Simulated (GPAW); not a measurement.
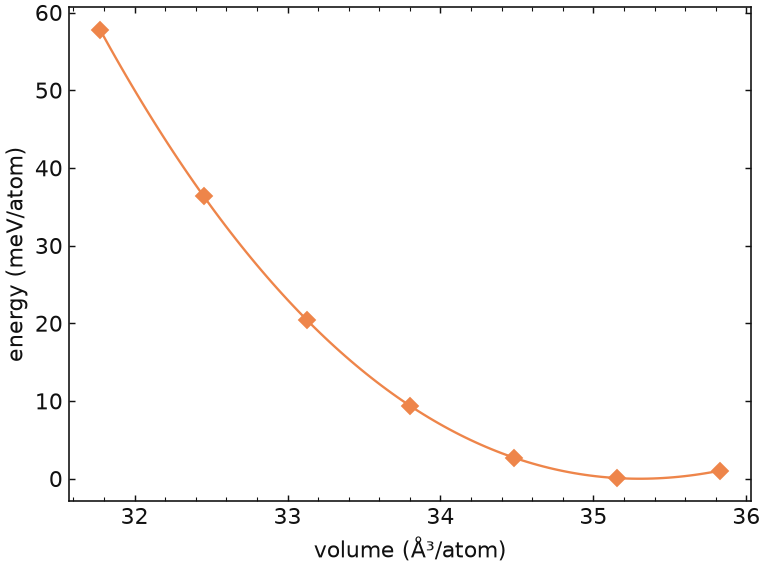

The picture above shows the energy against volume.

How it was computed, with GPAW 26.7.0: PAW DFT in plane waves, on a grid or in atomic orbitals, no spin polarisation; energies at scaled volumes of the given cell, shape and fractions fixed, counted from the fit's minimum, third-order Birch-Murnaghan fit. Level: r2SCAN.

For which of these solids was it computed?
A. Sn, Fd-3m (No. 227)
B. AgCl, Fm-3m (No. 225)
C. TiAu, Pm-3m (No. 221)

Answer. A, Sn: energy from 0.10 meV/atom to 57.80 meV/atom, V0 35.3 Å³/atom, B0 43.7 GPa. The others give: TiAu, energy from 0.17 meV/atom to 30.83 meV/atom, V0 17.15 Å³/atom, B0 156 GPa; AgCl, energy from 0.18 meV/atom to 44.51 meV/atom, V0 21.43 Å³/atom, B0 50.6 GPa.

For AgCl, limits of the calculation: the fit and the printed pressures may not fully agree, or the minimum may lie near the end of the range.

For Sn, limits of the calculation: the fit and the printed pressures may not fully agree, or the minimum may lie near the end of the range.

For TiAu, limits of the calculation: the fit and the printed pressures may not fully agree, or the minimum may lie near the end of the range; spin-orbit coupling left out, heavy elements.

Time and hardware: 3 timed runs behind this (r2SCAN equation of state; inputs of 2 atoms) took 6.5 to 9.4 min of wall time each, on one thread of Arm Neoverse V2 or Intel Xeon Platinum 8375C (Ice Lake). The hosts were shared, so the times are rough.
